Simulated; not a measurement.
## LiZn (space group Fd-3m, No. 227): the states at the Fermi level

```xyz
4
Lattice="0.0000 3.1170 3.1170 3.1170 0.0000 3.1170 3.1170 3.1170 0.0000" Properties=species:S:1:pos:R:3 pbc="T T T"
Li    3.1170    3.1170    3.1170
Li    4.6755    4.6755    4.6755
Zn    0.0000    0.0000    0.0000
Zn    1.5585    1.5585    1.5585
```

Computed with DFT PBE, scalar-relativistic, plane waves, PAW; levels and slopes on a dense k mesh at the converged density. No spin polarisation. k mesh for the levels: 32×32×32. Unrelaxed database geometry.

## 1. The sheets

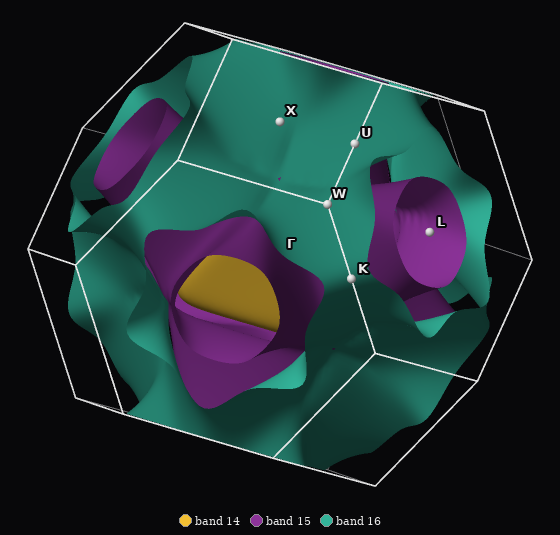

Computed Fermi surface of this crystal. Each colour is one band. The brighter face of a sheet looks towards empty states.

> Describe the Fermi surface sheet by sheet.

Three bands cross the Fermi level; this is a three-dimensional metal.

Band 14: one hole pocket centred at Γ (6.1 % of the zone).
Band 15: a multiply connected open sheet, with filled and empty regions both running through the repeated zones in all directions (the band is filled at X, W, K and U and empty at Γ and L).
Band 16: a sheet that is open in all directions, neither an electron nor a hole pocket (the band is filled at X, W, K and U and empty at Γ and L).

## 2. Speeds

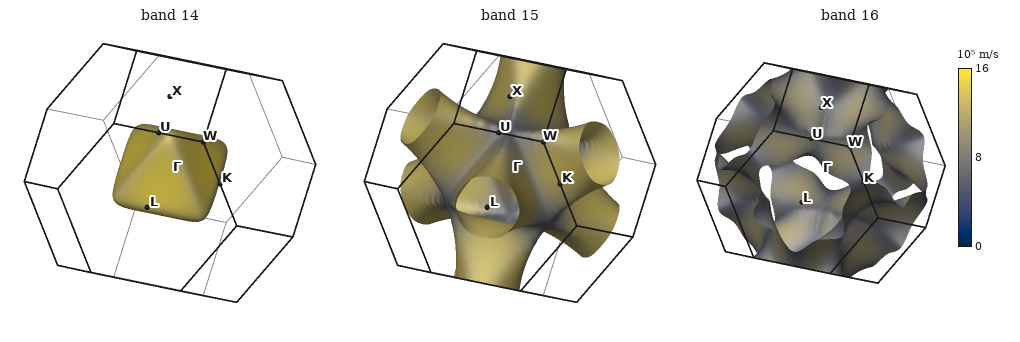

Fermi surface of this crystal, coloured by the Fermi speed.

> Give the range and mean of the Fermi speed for each band.

Band 14: 12 to 15 × 10⁵ m/s over most of the sheet, 14 × 10⁵ m/s on average over states. Band 15: 7.1 to 13 × 10⁵ m/s over most of the sheet, 11 × 10⁵ m/s on average over states. Band 16: 5.9 to 10 × 10⁵ m/s over most of the sheet, 8.1 × 10⁵ m/s on average over states.

> Which of these bands adds most to the density of states at the Fermi level?

Band 16, with 0.69 of 1.3 states/eV per cell.

## 3. Cuts and bands

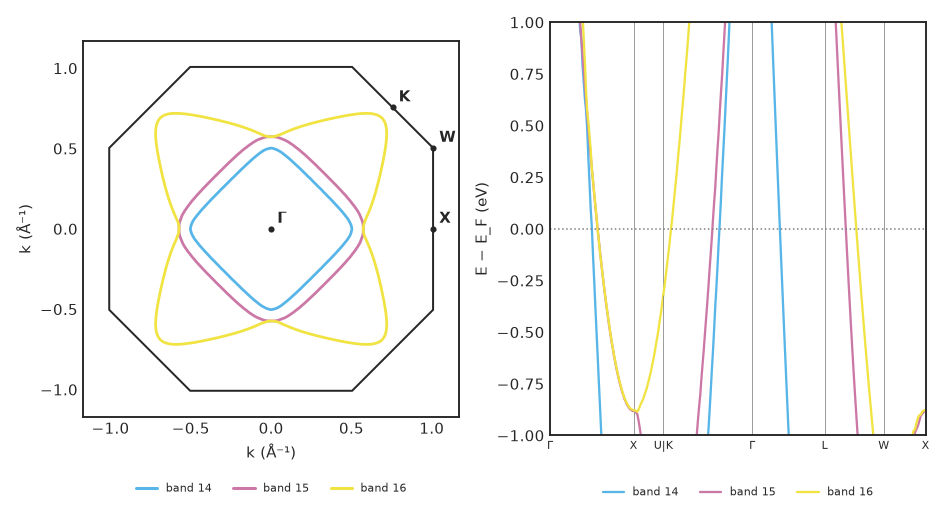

This crystal: cut through the Fermi surface in the plane through Γ, X and W, and the bands that cross the Fermi level.

> For each band, read its level at the labelled points (eV from the Fermi level).

```tsv
band	Γ	X	L	W	K	U
band 14	above	below	below	below	below	below
band 15	above	−0.88	above	below	below	below
band 16	above	−0.88	above	below	−0.32	−0.32
```

Negative values are filled states; "above" and "below" lie outside the plotted window.

## 4. Quantum oscillations

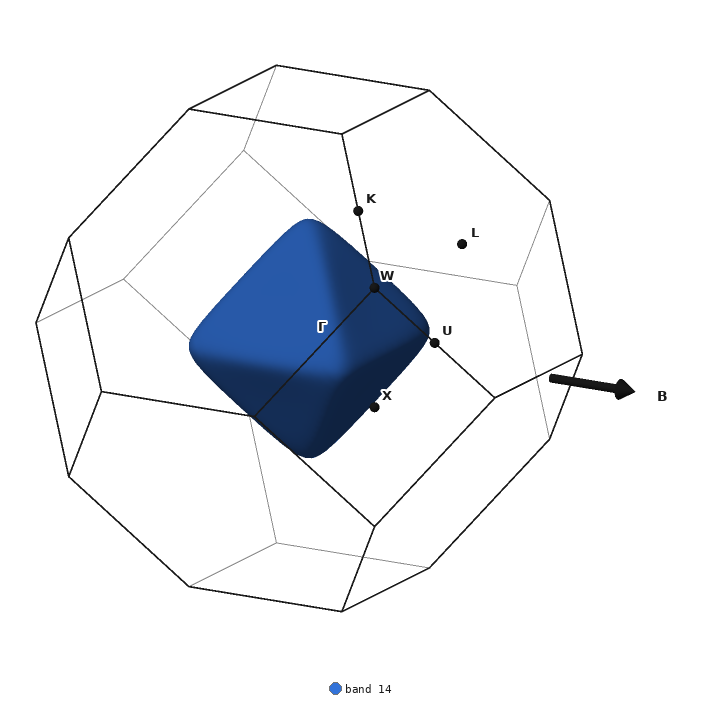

A band of this crystal with a closed pocket at the Fermi level (other bands may have more); the arrow B points along ⟨110⟩. One band is drawn. The brighter face of a sheet looks towards empty states. Conventional cell: a = 6.23 Å, b = 6.23 Å, c = 6.23 Å, α = 90.00°, β = 90.00°, γ = 90.00°.

> Estimate the largest cross-section normal to ⟨110⟩, and the quantum-oscillation frequency for a field along ⟨110⟩, of the pocket of band 14 at Γ.

The hole pocket of band 14 at Γ: about 0.46 Å⁻², so F = ħA/2πe ≈ 4.8 kT; it holds 0.12 holes per cell.

Necks and pockets thinner than about two mesh steps aren't resolved, so separate pockets may in truth be joined.

Cost: 92 s on 1 thread of Arm Neoverse N1, on a shared host, peak memory 0.75 GiB.
